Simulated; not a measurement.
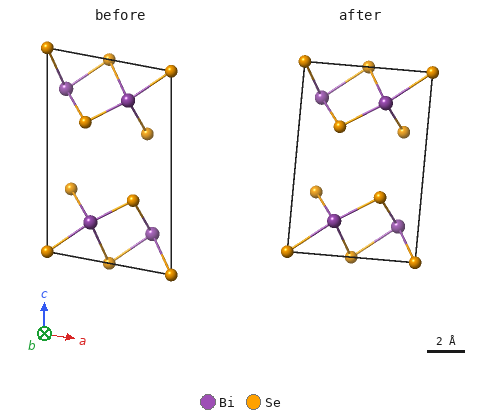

The structure of crystalline Bi2Se3 (set up in C2/m) before (left) and after (right) a relaxation, at one scale.

The picture is a ball-and-stick view of the conventional cell (2 times the calculation's cell), seen along the b axis. Lengths and directions refer to the drawn axes.

Case: biaxial strain in the a-b plane of +6.0 %; c and atoms relaxed.

Method: DFT PBE, scalar-relativistic, plane waves, PAW. (plane-wave cutoff 420 eV; k-point mesh 6 × 6 × 6; occupations gaussian; smearing width 0.02 eV; no spin polarisation; cell relaxed at fixed a, b, gamma; force threshold 0.008 eV/Å; at most 40 steps)

> Describe what moved and what it gained.

The run was cut off at its time limit before the relaxation converged, so the last structure is only a point on the way. The energy falls by 172 meV per atom in 11 accepted moves (12 points after the start). The largest force component goes from 1.6 to 0.00076 eV/Å. The pressure goes from −0.26 to −1.06 GPa. The line search rejected the trial step at point 9 of the run, counted from 0. The largest moves relative to the cell, 0.099 Å, are those of Se atoms. Largest moves by element: Se 0.099 Å, Bi 0.051 Å. The drawn cell changes as follows: a 7.004 → 7.124 Å (+1.7 %), b unchanged at 4.441 Å, c 11.315 → 10.606 Å (−6.3 %), β 100.7° → 89.7°; the volume changes by −3.0 %. Near-neighbour distances that change, for instance: Bi–Se 2.895 → 3.111 Å, Bi–Se 3.346 → 3.139 Å, Bi–Se 2.661 → 2.863 Å, Bi–Se 3.086 → 2.920 Å. Among the angles between lasting bonds that change: Se–Bi–Se 92.0° → 99.0°, Bi–Se–Bi 92.0° → 99.0°, Se–Bi–Se 92.9° → 90.9°. The space group stays C2/m (No. 12).

Limits of the set-up: without a dispersion correction the spacing of layers or molecules that only dispersion holds together is unreliable.

Cost: the PBE cell relaxation behind this (5 atoms in its input) was stopped at its time limit after 4.2 min of wall time on one thread of Intel Xeon 6975P-C (Granite Rapids), with a peak memory of 0.73 GiB. Command: `dft run input.yaml --threads 1 --pin off --max-ram 2560MiB --backend cpu --events-out ev --progress --plain --runs-dir out`. The host was shared, so the time is rough. The program was a development build.
